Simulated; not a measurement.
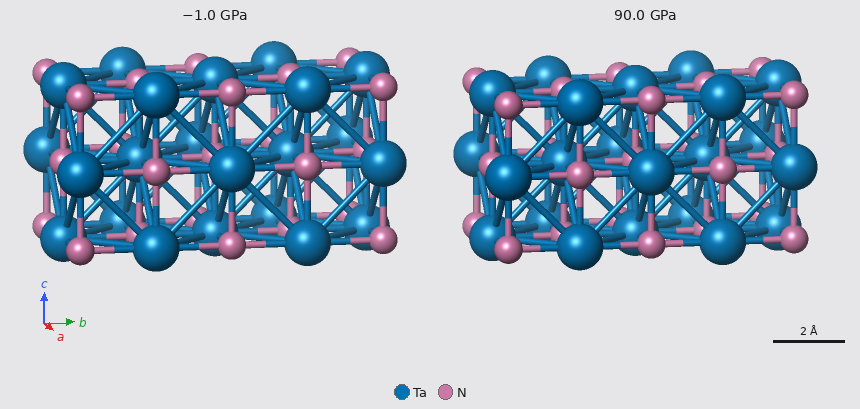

A crystal of TaN (set up in Fm-3m), relaxed (cell and atoms) at several target pressures. The picture shows the first and the last member. Style: ball-and-stick. Shown: the conventional cell (4 times the calculation's cell), repeated 1 × 2 × 1 with one cell outlined, slightly off an axis. Lengths and directions refer to the drawn axes.

Computed with an electronic-structure code: DFT PBEsol, scalar-relativistic, plane waves, PAW. (plane-wave cutoff 420 eV; k-point mesh 16 × 16 × 16 at −1.0 to 50.0, 18 × 18 × 18 at 90.0 GPa; occupations gaussian; smearing width 0.1 eV; no spin polarisation; cell and atoms relaxed; force threshold 0.008 eV/Å)

| pressure (GPa) | volume (Å³/atom) | a (Å) |
| --- | --- | --- |
| −1.0 | 10.505 | 4.380 |
| 0.0 | 10.472 | 4.376 |
| 1.0 | ? | ? |
| 4.0 | 10.359 | 4.360 |
| 12.0 | 10.152 | 4.331 |
| 25.0 | 9.851 | 4.287 |
| 50.0 | 9.382 | 4.218 |
| 90.0 | 8.810 | 4.131 |

**Fill in the missing row.**

Murnaghan's form V = V₀(1 + B′P/B₀)^(−1/B′), with V₀ = 10.472 Å³ from the row at zero pressure, fits the other rows with B₀ = 362 GPa and B′ = 3.98 (largest miss 0.004 Å³). At 1.0 GPa it gives 10.472 × (1 + 3.98 × 1.0/362)^(−1/3.98) = 10.443 Å³ per atom. The calculation gives 10.444 Å³/atom (a = 4.372 Å). The estimate is 0.001 Å³/atom too low. From the first member to the last: Ta–Ta 3.097 → 2.921 Å, N–Ta 2.190 → 2.065 Å.

The whole series:

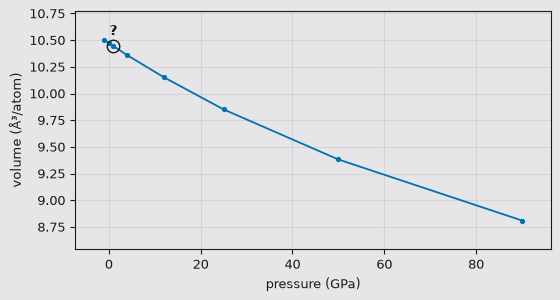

Whether another phase lies lower wasn't checked.

Cost: 8 of the runs behind this (inputs of 2 atoms) took 16 to 29 s of wall time each (median 25 s), on one thread of Arm Neoverse V1 or Intel Xeon at 2.5 GHz (Skylake/Cascade Lake). Among them: PBEsol cell relaxation, 16 s. Launch command: `dft run input.yaml --threads 1 --pin off --max-ram 2560MiB --backend cpu --events-out ev --progress --plain --runs-dir out`. The hosts were shared, and the program was a development build.
